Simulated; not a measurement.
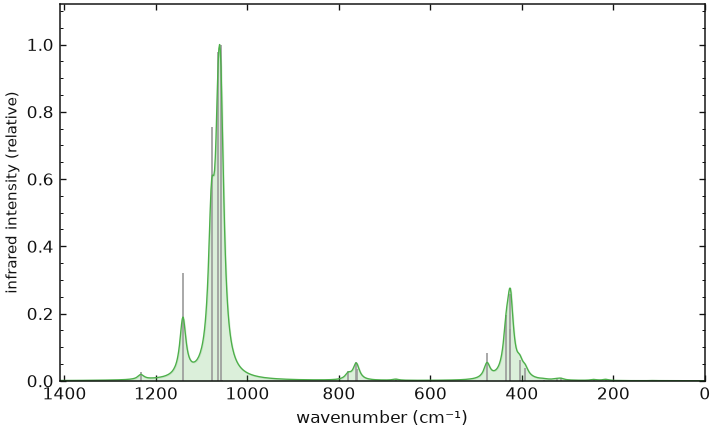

**Figure.** Infrared spectrum of the zone-centre phonons for SiO₂, space group C222_1 (No. 20). Lines are broadened by Lorentzians of 16 cm⁻¹ full width; the spectrum is scaled to its strongest line. These are zero-field (TO) frequencies; inactive modes don't show.

The strongest infrared line is at 1057.5 cm⁻¹, followed by 1063.6 (98 % of it), 1078.6 (76 % of it) and 1141.1 (32 % of it).

Calculation: perturbation theory at the zone centre of a relaxed insulator, optical modes (intensities summed over a level), dielectric tensors and Born charges, a negative frequency is imaginary, spin-unpolarised plane waves. Level: PBEsol.

- periodic directions: 3
- potentials: PAW
- wave cutoff: 420 eV
- k mesh: 4×2×4

Starting cell:
```cif
data_structure
_symmetry_space_group_name_H-M 'P 1'
_symmetry_Int_Tables_number 1
_cell_length_a 4.9935
_cell_length_b 8.3247
_cell_length_c 5.0766
_cell_angle_alpha 90.000
_cell_angle_beta 119.461
_cell_angle_gamma 90.000
_cell_volume 183.74
loop_
_atom_site_label
_atom_site_type_symbol
_atom_site_fract_x
_atom_site_fract_y
_atom_site_fract_z
_atom_site_occupancy
Si1 Si 0.58627 0.93813 0.32849 1
Si2 Si 0.74225 0.56357 0.32855 1
Si3 Si 0.41373 0.43813 0.67151 1
Si4 Si 0.25775 0.06357 0.67145 1
O1 O 0.46152 0.95786 0.56681 1
O2 O 0.65554 0.75085 0.31107 1
O3 O 0.10534 0.54385 0.56689 1
O4 O 0.67651 0.50083 0.00004 1
O5 O 0.53848 0.45786 0.43319 1
O6 O 0.34446 0.25085 0.68893 1
O7 O 0.89466 0.04385 0.43311 1
O8 O 0.32349 0.00083 0.99996 1
```

Caveats: empty bands loosely converged; reference bands not vouched for.

Cost: the PBEsol phonon run behind this took 32 s (wall time) on one NVIDIA H100 GPU, with 2 threads of AMD EPYC 7R13 (Zen 3). The host was shared, and the program was a development build.
